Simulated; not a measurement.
## Geometry relaxation of GdZn17O18 (part 4 of 4)

The same run, continued: GdZn17O18 (defect cell, 36 atoms in the cell); DFT PBE, scalar-relativistic, plane waves, PAW, spin-polarised; cutoff 420 eV, 2×2×2 k-mesh, Gaussian smearing of 0.02 eV, collinear spins. The structure derives from a Materials Project entry. It belongs to a series of runs on one base structure; here: Gd_Zn, charge +0, atoms relaxed at the host's cell.

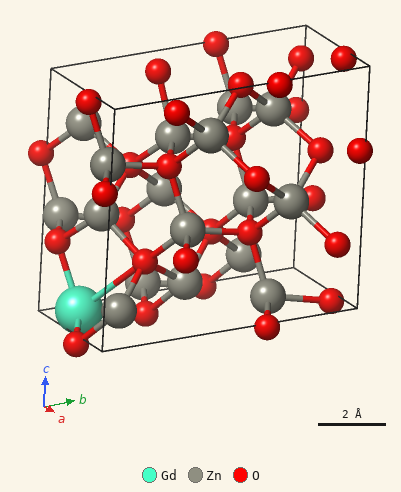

The geometry at step 4 of the log (ball-and-stick view of the cell of the calculation, seen slightly off an axis).

## Trajectory as extended XYZ, continued
```
36
Lattice="-0.0000 -5.6801 -5.2932 -4.9191 2.8400 -5.2932 4.9191 2.8400 -5.2932" Properties=species:S:1:pos:R:3:forces:R:3 step=3 energy=-75979.26936 accepted=F
Gd    0.0000   -1.8934   -2.6931    0.0000   0.0000  -0.2266
Zn   -1.6667    0.9985   -2.6378   -0.0109  -0.0574  -0.0254
Zn   -1.5813    0.9441   -7.9310   -0.0442   0.0382  -0.0254
Zn    1.5813    0.9441   -7.9310    0.0442   0.0382  -0.0254
Zn    1.6667    0.9985   -2.6378    0.0109  -0.0574  -0.0254
Zn   -3.2480   -1.9426   -7.9310   -0.0552   0.0192  -0.0254
Zn    0.0000   -1.8934   -7.8955    0.0000   0.0000   0.1739
Zn    0.0000    3.7867   -7.9252    0.0000   0.0000  -0.1005
Zn    3.2480   -1.9426   -7.9310    0.0552   0.0192  -0.0254
Zn   -1.7066   -0.9080   -5.3645    0.1296  -0.0748  -0.0164
Zn   -3.2405    1.9158   -5.2389   -0.0874  -0.0505  -0.0056
Zn    1.7066   -0.9080   -5.3645   -0.1296  -0.0748  -0.0164
Zn    0.0000    1.8484  -10.5321    0.0000   0.1010  -0.0056
Zn    0.0000    1.9063   -5.2879    0.0000  -0.1283   0.0572
Zn    0.0000   -3.8640   -5.3645    0.0000   0.1497  -0.0164
Zn   -1.6285   -0.9532  -10.5811   -0.1111   0.0642   0.0572
Zn    3.2405    1.9158   -5.2389    0.0874  -0.0505  -0.0056
Zn    1.6285   -0.9532  -10.5811    0.1111   0.0642   0.0572
O     0.0000    3.7867  -11.0955    0.0000   0.0000   0.0624
O     3.2730   -1.9220  -11.2451   -0.2073   0.1344   0.0655
O    -1.6613    0.9665   -5.9519    0.2200   0.1124   0.0655
O     1.6613    0.9665   -5.9519   -0.2200   0.1124   0.0655
O    -3.2730   -1.9220  -11.2451    0.2073   0.1344   0.0655
O     1.6117    0.9555  -11.2451    0.0127  -0.2467   0.0655
O     0.0000   -1.8934   -5.7446    0.0000   0.0000  -0.5235
O     0.0000   -1.8934  -11.2247    0.0000   0.0000   0.0458
O    -1.6117    0.9555  -11.2451   -0.0127  -0.2467   0.0655
O     3.1338    1.9774   -8.6544   -0.0800   0.0462   0.1103
O     1.6399   -0.9466  -13.8629   -0.1701  -0.0982   0.0562
O    -3.1338    1.9774   -8.6544    0.0800   0.0462   0.1103
O     0.0000    1.8932   -8.5698    0.0000   0.1964   0.0562
O     0.0000   -3.8094   -8.5557    0.0000   0.3273  -0.0925
O     0.0000    1.7252  -13.9476    0.0000  -0.0924   0.1103
O    -1.6593   -0.9353   -8.5557    0.2835  -0.1637  -0.0925
O    -1.6399   -0.9466  -13.8629    0.1701  -0.0982   0.0562
O     1.6593   -0.9353   -8.5557   -0.2835  -0.1637  -0.0925
36
Lattice="-0.0000 -5.6801 -5.2932 -4.9191 2.8400 -5.2932 4.9191 2.8400 -5.2932" Properties=species:S:1:pos:R:3:forces:R:3 step=4 energy=-75979.33819
Gd    0.0000   -1.8934   -2.6972    0.0000   0.0000  -0.0211
Zn   -1.6672    0.9993   -2.6381   -0.0076   0.0065  -0.0009
Zn   -1.5804    0.9442   -7.9312    0.0095   0.0034  -0.0009
Zn    1.5804    0.9442   -7.9312   -0.0095   0.0034  -0.0009
Zn    1.6672    0.9993   -2.6381    0.0076   0.0065  -0.0009
Zn   -3.2476   -1.9435   -7.9312    0.0018  -0.0099  -0.0009
Zn    0.0000   -1.8934   -7.8952    0.0000   0.0000  -0.0061
Zn    0.0000    3.7867   -7.9124    0.0000   0.0000   0.0203
Zn    3.2476   -1.9435   -7.9312   -0.0018  -0.0099  -0.0009
Zn   -1.6897   -0.9178   -5.3760   -0.0120   0.0069  -0.0148
Zn   -3.2443    1.9136   -5.2395    0.0015   0.0008   0.0157
Zn    1.6897   -0.9178   -5.3760    0.0120   0.0069  -0.0148
Zn    0.0000    1.8528  -10.5327    0.0000  -0.0017   0.0157
Zn    0.0000    1.9047   -5.2734    0.0000   0.0081   0.0130
Zn    0.0000   -3.8445   -5.3760    0.0000  -0.0138  -0.0148
Zn   -1.6299   -0.9524  -10.5666    0.0070  -0.0041   0.0130
Zn    3.2443    1.9136   -5.2395   -0.0015   0.0008   0.0157
Zn    1.6299   -0.9524  -10.5666   -0.0070  -0.0041   0.0130
O     0.0000    3.7867  -11.0928    0.0000   0.0000  -0.0700
O     3.2577   -1.9081  -11.2354    0.0073  -0.0003  -0.0065
O    -1.6416    0.9728   -5.9422   -0.0039  -0.0061  -0.0065
O     1.6416    0.9728   -5.9422    0.0039  -0.0061  -0.0065
O    -3.2577   -1.9081  -11.2354   -0.0073  -0.0003  -0.0065
O     1.6161    0.9353  -11.2354    0.0034   0.0065  -0.0065
O     0.0000   -1.8934   -5.8453    0.0000   0.0000   0.0088
O     0.0000   -1.8934  -11.2091    0.0000   0.0000  -0.0043
O    -1.6161    0.9353  -11.2354   -0.0034   0.0065  -0.0065
O     3.1329    1.9780   -8.6568   -0.0102   0.0059   0.0285
O     1.6259   -0.9546  -13.8580   -0.0040  -0.0023  -0.0015
O    -3.1329    1.9780   -8.6568    0.0102   0.0059   0.0285
O     0.0000    1.9093   -8.5648    0.0000   0.0046  -0.0015
O     0.0000   -3.7856   -8.5552    0.0000   0.0012  -0.0020
O     0.0000    1.7242  -13.9499    0.0000  -0.0117   0.0285
O    -1.6387   -0.9472   -8.5552    0.0011  -0.0006  -0.0020
O    -1.6259   -0.9546  -13.8580    0.0040  -0.0023  -0.0015
O     1.6387   -0.9472   -8.5552   -0.0011  -0.0006  -0.0020
36
Lattice="-0.0000 -5.6801 -5.2932 -4.9191 2.8400 -5.2932 4.9191 2.8400 -5.2932" Properties=species:S:1:pos:R:3:forces:R:3 step=5 energy=-75979.34024
Gd    0.0000   -1.8934   -2.7208    0.0000   0.0000  -0.0077
Zn   -1.6704    1.0004   -2.6375   -0.0069   0.0041  -0.0010
Zn   -1.5778    0.9464   -7.9307    0.0070   0.0039  -0.0010
Zn    1.5778    0.9464   -7.9307   -0.0070   0.0039  -0.0010
Zn    1.6704    1.0004   -2.6375    0.0069   0.0041  -0.0010
Zn   -3.2482   -1.9469   -7.9307    0.0001  -0.0081  -0.0010
Zn    0.0000   -1.8934   -7.8863    0.0000   0.0000   0.0018
Zn    0.0000    3.7867   -7.9045    0.0000   0.0000  -0.0019
Zn    3.2482   -1.9469   -7.9307   -0.0001  -0.0081  -0.0010
Zn   -1.6957   -0.9143   -5.3797    0.0005  -0.0003   0.0064
Zn   -3.2482    1.9113   -5.2429   -0.0020  -0.0012   0.0028
Zn    1.6957   -0.9143   -5.3797   -0.0005  -0.0003   0.0064
Zn    0.0000    1.8574  -10.5361    0.0000   0.0023   0.0028
Zn    0.0000    1.9060   -5.2665    0.0000  -0.0039   0.0047
Zn    0.0000   -3.8514   -5.3797    0.0000   0.0006   0.0064
Zn   -1.6288   -0.9530  -10.5597   -0.0034   0.0019   0.0047
Zn    3.2482    1.9113   -5.2429    0.0020  -0.0012   0.0028
Zn    1.6288   -0.9530  -10.5597    0.0034   0.0019   0.0047
O     0.0000    3.7867  -11.1172    0.0000   0.0000  -0.0140
O     3.2549   -1.9081  -11.2353    0.0045  -0.0002  -0.0004
O    -1.6402    0.9753   -5.9421   -0.0024  -0.0038  -0.0004
O     1.6402    0.9753   -5.9421    0.0024  -0.0038  -0.0004
O    -3.2549   -1.9081  -11.2353   -0.0045  -0.0002  -0.0004
O     1.6147    0.9328  -11.2353    0.0021   0.0040  -0.0004
O     0.0000   -1.8934   -5.8307    0.0000   0.0000  -0.0046
O     0.0000   -1.8934  -11.2041    0.0000   0.0000  -0.0024
O    -1.6147    0.9328  -11.2353   -0.0021   0.0040  -0.0004
O     3.1270    1.9813   -8.6565   -0.0090   0.0052  -0.0002
O     1.6226   -0.9566  -13.8615   -0.0003  -0.0002  -0.0010
O    -3.1270    1.9813   -8.6565    0.0090   0.0052  -0.0002
O     0.0000    1.9131   -8.5683    0.0000   0.0004  -0.0010
O     0.0000   -3.7851   -8.5492    0.0000   0.0049  -0.0002
O     0.0000    1.7174  -13.9496    0.0000  -0.0104  -0.0002
O    -1.6383   -0.9475   -8.5492    0.0042  -0.0024  -0.0002
O    -1.6226   -0.9566  -13.8615    0.0003  -0.0002  -0.0010
O     1.6383   -0.9475   -8.5492   -0.0042  -0.0024  -0.0002
```

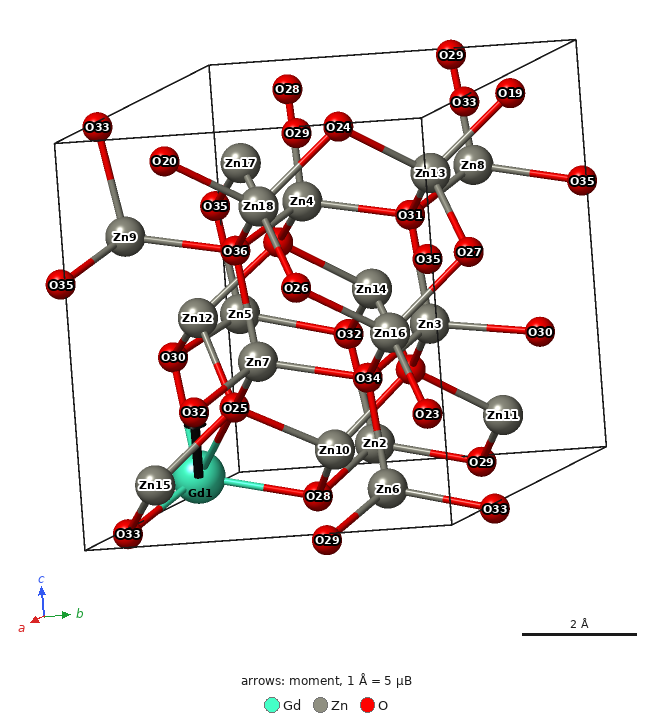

Magnetic moments of the sites as black arrows (ball-and-stick view of the cell of the calculation, seen slightly off an axis; atoms are numbered from 1 in the order of the input); small moments hardly show. The run is collinear, so the axis drawn is arbitrary. Site moments: Gd1 (6.69 μB). They are counted near the atoms and needn't add up to the moment of the cell.

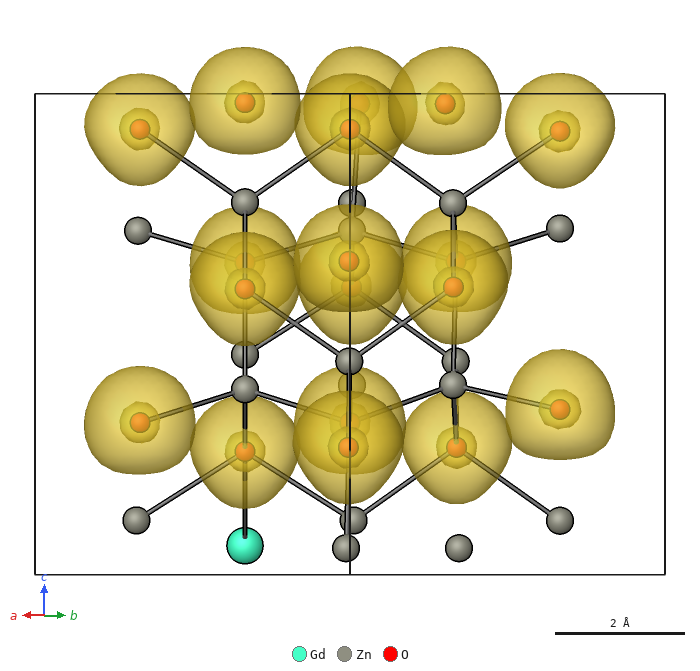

Isosurface of the electron localisation function at 0.65 (yellow), seen along [110]. Only the valence region is drawn (cores and ρ < 0.01 e/Å³ removed). Sticks mark near contacts. The outline is the calculation cell. Along the contacts the grid gives the following. Zn–O (1.96 Å): the ELF is about 0.25 at the midpoint (a polar contact without a shared pair, in a metal). Gd–O (2.17 Å): the ELF peaks at about 0.85 in the valence shell of O, 0.6 Å from its nucleus, and drops to about 0.20 between the two atoms (a polar contact without a shared pair, in a metal). The plotted fields are those of the smooth pseudo-waves, so they aren't physical inside the PAW spheres.

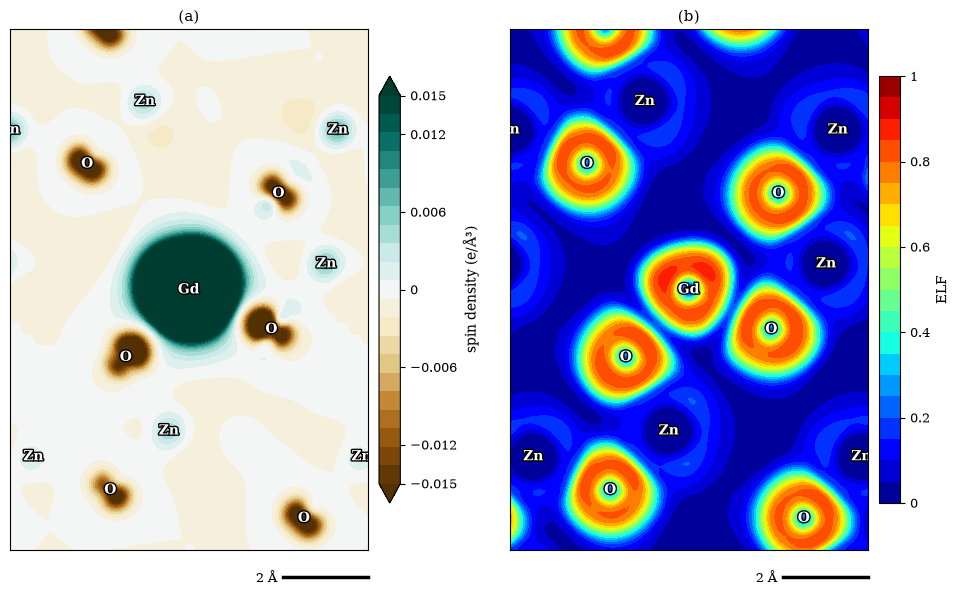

(a) spin density; (b) ELF on the (011̄) plane of the calculation cell. The section cuts through Gd, Zn and O sites. Zn–O (1.97 Å): the ELF is about 0.25 at the midpoint; a polar contact without a shared pair, in a metal. Gd–O (2.19 Å): the ELF peaks at about 0.85 in the valence shell of O, 0.6 Å from its nucleus, and drops to about 0.20 between the two atoms (no shared pair; the contact is polar). Zn–O (2.00 Å): the ELF is about 0.25 at the midpoint; no shared pair; the contact is polar. Zn–O (2.06 Å): the ELF is about 0.20 at the midpoint (a polar contact without a shared pair, in a metal). The strong features right at Gd lie inside the PAW spheres (semicore, d or f shells) and say nothing about bonding. The largest spin moments sit on Gd: +6.7 μB in one cell of 36 atoms: a single local moment. The cell of the calculation (36 atoms) carries 6.5 μB net.

## Summary

| quantity | value |
| --- | --- |
| outcome | converged |
| electrons treated | 330 |
| free energy | −75979.3402 eV |
| Fermi energy | 9.592 eV |
| gap on the k-point mesh | none (metallic) |
| net moment of the cell | 6.50 μB |
| integrated absolute moment | 7.37 μB |
| final volume | 443.69 Å³ |
| largest force (length of the vector) at the end | 0.014 eV/Å |
| wall time | 93 s (CPU time 12 min) |
| peak memory | 2.1 GiB |

## Remarks

The electronic state found may not be the lowest one.

Hardware used: 8 threads of Arm Neoverse V1. The machine was shared with other jobs. The program was a development build.
